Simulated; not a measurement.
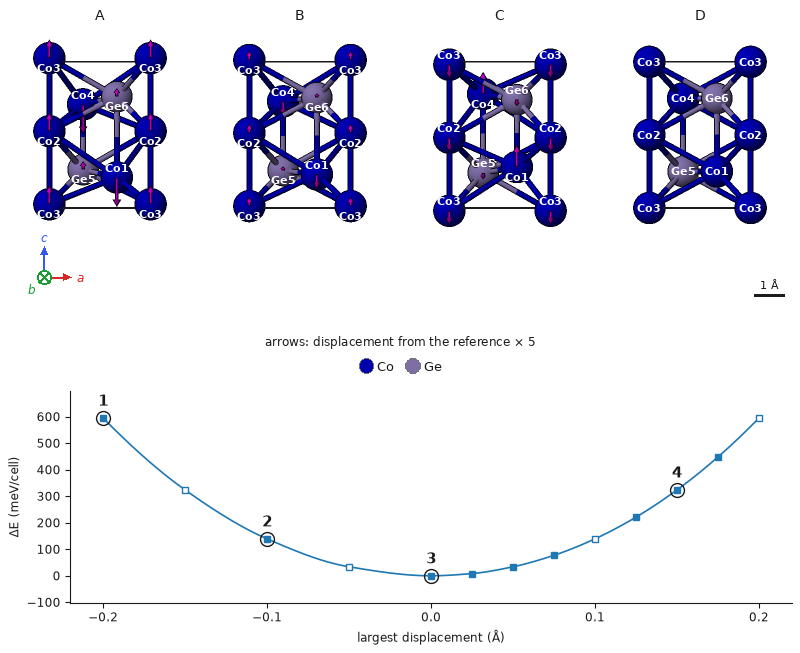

A scan of a crystal of Co₂Ge (P6_3/mmc): a normal mode at the zone centre is frozen in with the cell fixed, the amplitude being the largest displacement of an atom. The frames are shuffled; the numbered points of the plot belong to them. Hollow markers are points alike by symmetry, not computed again. A ball-and-stick model of the cell of the calculation, seen along the b axis. Purple arrows: displacements from the reference.

Theory: DFT PBEsol, scalar-relativistic, plane waves, PAW. (plane-wave cutoff 420 eV; k-point mesh 12 × 12 × 10; occupations gaussian; smearing width 0.15 eV; no spin polarisation). Energies (free energies at the smearing named) are counted from the relaxed crystal.

Which frame belongs to which numbered point?

Answer. Point 1 is frame A (the amplitude −0.20 Å, 595 meV/cell); 2 is frame B (the amplitude −0.10 Å, 139 meV/cell); 3 is frame D (the amplitude 0.00 Å, 0 meV/cell); 4 is frame C (the amplitude 0.15 Å, 324 meV/cell). The harmonic wavenumber of the mode is 203 cm⁻¹, a stable vibration. The lowest computed point lies at the amplitude 0.00 Å (0 meV/cell). At the ends of the scan the energy is 595 meV/cell (−0.20 Å) and 595 meV/cell (0.20 Å). The well is symmetric. At the highest point the shortest interatomic distance is 2.21 Å, against 2.28 Å in the reference. The distortion takes the space group from P6_3/mmc to P6_3mc.

Limits of the set-up: an element that often carries a moment was run without spin polarisation.

Wall-clock times, where recorded: PBEsol single point (9 runs, 6 atoms), 11 to 24 s each on 1 to 2 threads; PBEsol phonon run, 6.1 min on 2 threads. They ran on Arm Neoverse V2 or Intel Xeon 6975P-C (Granite Rapids). Launch command of the longest: `dft run input.yaml --threads 2 --pin off --max-ram 5120MiB --backend cpu --events-out ev --progress --plain --runs-dir out`. Each time covers all that its run computed. The hosts were shared, so the times are rough. The program was a development build.
